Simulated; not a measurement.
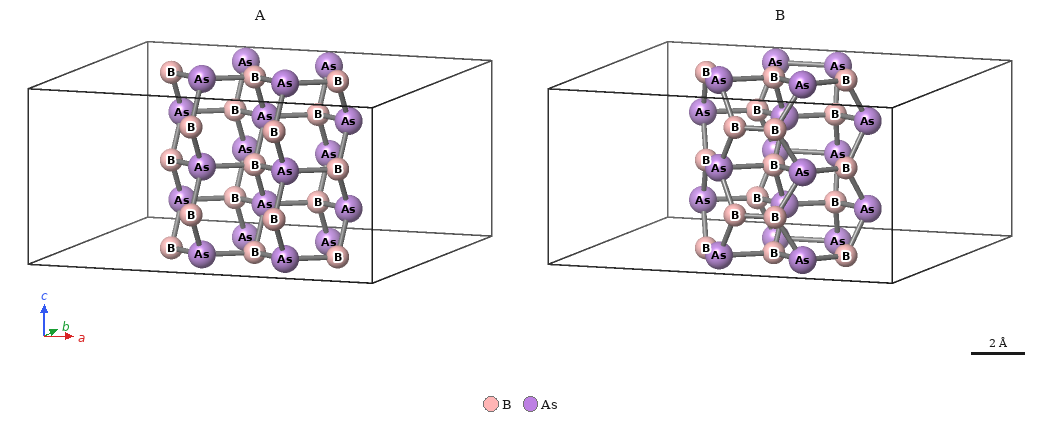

Two geometries of a wire of composition BAs, drawn at one scale. One is the start of a relaxation, the other its converged end. Style: ball-and-stick. Shown: the 2 repeat of the cell, with the vacuum cut short, slightly off an axis.

All numbers below come from DFT PBEsol, scalar-relativistic, plane waves, PAW. (plane-wave cutoff 420 eV; k-point mesh 1 × 1 × 10; occupations gaussian; smearing width 0.05 eV; collinear spin; cell relaxed at fixed a, b, alpha, beta, gamma; force threshold 0.02 eV/Å; at most 45 steps)

Question: Which of the two is the end point?

Answer: Structure B is the relaxed one. Case: wire along [1 1 0], 14 atoms a period. The largest moves relative to the centre of the atoms, 0.91 Å, are those of B atoms. By element the largest moves are B 0.91 Å, As 0.43 Å. Along the periodic axis the drawn cell goes c 6.743 → 6.740 Å (0.0 %). Some distances before and after: B–B 3.371 → 1.628 Å, As–As 3.371 → 2.519 Å, As–B 2.065 → 2.198 Å, As–B 2.065 → 2.001 Å. New near contacts form, among them: As–As (3.37 → 2.52 Å), B–B (3.37 → 1.63 Å). Bond angles that change, for instance: B–As–B 109.5° → 81.9°, B–As–B 109.5° → 84.7°, B–As–B 109.5° → 93.8°. The energy falls by 5.950 eV per cell of the calculation in 13 accepted moves (14 points after the start). Largest force component: 2.1 eV/Å at the start, 0.0025 eV/Å at the end. The SCF was repeated once at an unchanged geometry on a basis and grid sized afresh for the cell, which shifted the energy by 0.1 meV per cell of the calculation at most. The program noted that the starting moments weren't kept. The run took 9.3 min on 4 threads of Arm Neoverse V2 (shared host), peak memory 2 GiB.
